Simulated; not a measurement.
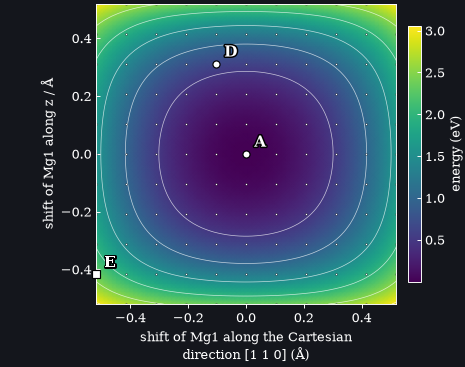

MgO (Fm-3m, No. 225; 8 atoms in the cell). One atom moved over a plane, all else fixed (x, y and z along the cube axes). First axis: shift of Mg1 along the Cartesian direction [1 1 0]. Second axis: shift of Mg1 along z. Nothing is relaxed (all other atoms fixed). The scan uses an 11 × 11 grid; 36 points were computed and 85 follow by symmetry. Points are written as (first, second). Energies are in eV per cell, from the lowest grid point. Level of theory: DFT LDA, scalar-relativistic, plane waves, PAW. Settings: cutoff 420 eV, k-mesh 6×6×6, gaussian smearing 0.05 eV, no spin polarisation.

The picture shows a smooth colour map with a few white contour lines, dots at the grid points, lettered points. Between grid points the surface is interpolated.

Question: Which space group has the cell at each letter?

Answer: A: Fm-3m; D: Cm; E: Cm.

Question: What kind of point is each of A, D: minimum, saddle, maximum or slope?

Answer: A: minimum; D: on a slope. (In these two coordinates alone; a stationary point may lie a little off the grid point.)

PAW datasets: the set soft_1.

Cost: the run behind this (8 atoms in its input) took 9.6 min (wall time) on 2 threads of Arm Neoverse N1. Launch command: `dft run input.yaml --threads 2 --pin off --max-ram 4096MiB --backend cpu --events-out ev --progress --plain --runs-dir out`. The host was shared, so the time is rough. The program was a development build.
